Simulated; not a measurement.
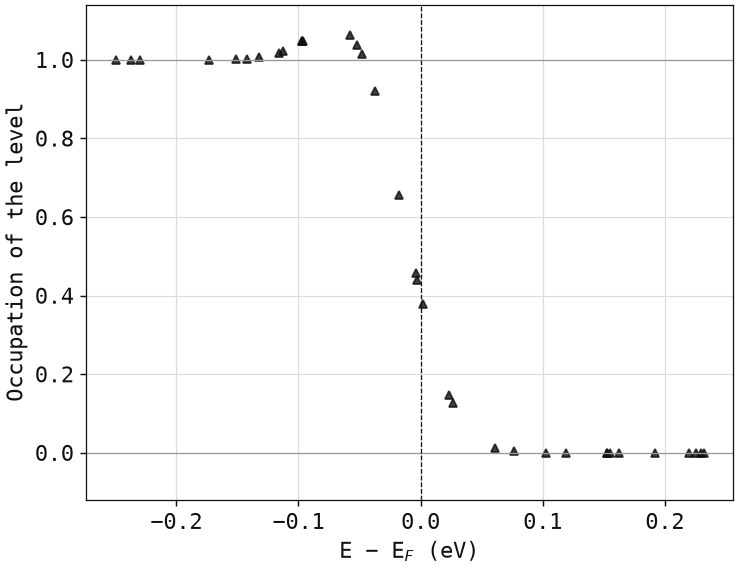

Occupations of the one-electron levels of the k mesh against their energy, from a run on NbIr₃, space group Pm-3m (No. 221), 4 atoms in the cell, with the program.

### Which smearing scheme was used (Fermi-Dirac, Gaussian, Methfessel-Paxton or cold), and about what width?

cold (Marzari-Vanderbilt) smearing with a width of 0.05 eV. The occupations overshoot 1 below the Fermi level (up to 1.06) but never turn negative, and they are not symmetric about it.

Cost: the run behind this (4 atoms in its input) needed 10 s of wall time on one thread of Arm Neoverse V1. The host was shared with other jobs. The program was a development build.
